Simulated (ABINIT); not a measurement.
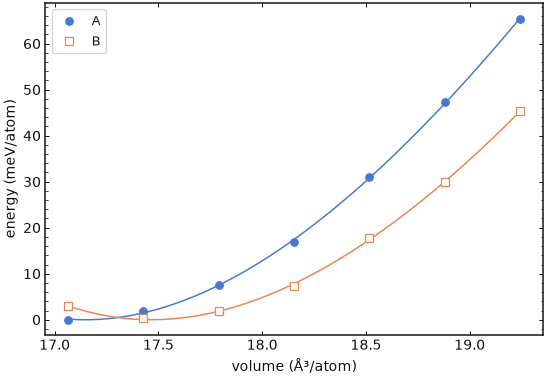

The figure compares two calculations of the energy against volume, each curve from its own zero. The first is for Ag, space group Im-3m (No. 229).

The cell holds 1 atom.

Computed with ABINIT 10.8.3: plane-wave DFT, no spin polarisation; energies at scaled volumes of the given cell, shape and fractions fixed, counted from the fit's minimum, third-order Birch-Murnaghan fit. Level: r2SCAN.

- k mesh: 11×11×11
- occupations: Fermi–Dirac
- smearing width: 0.05 eV
- potentials: JTH PAW PBE v2.0
- wave cutoff: 544.2 eV
- program settings: ecut fine grid 1088.46 eV

In the second, the level changes from r2SCAN to SCAN.

> Which of A and B is the second calculation, and what did the change do?

A. The equilibrium volume falls from 17.46 to 17.15 Å³/atom (−1.8 %) and the bulk modulus rises from 101 to 109 GPa (+7.9 %).

For both, limits of the calculation: pressures at fixed basis lie under the slope of the energies.

V0 and the bulk modulus come from third-order Birch–Murnaghan fits.

Wall time of the runs: SCAN equation of state, 2.4 min; r2SCAN equation of state, 2.5 min. They ran on one thread of Arm Neoverse V1. Launch command: `abinit run.abi > log 2>&1`. The times give a sense of scale, and aren't a controlled comparison. The hosts were shared with other jobs, which can slow a run.
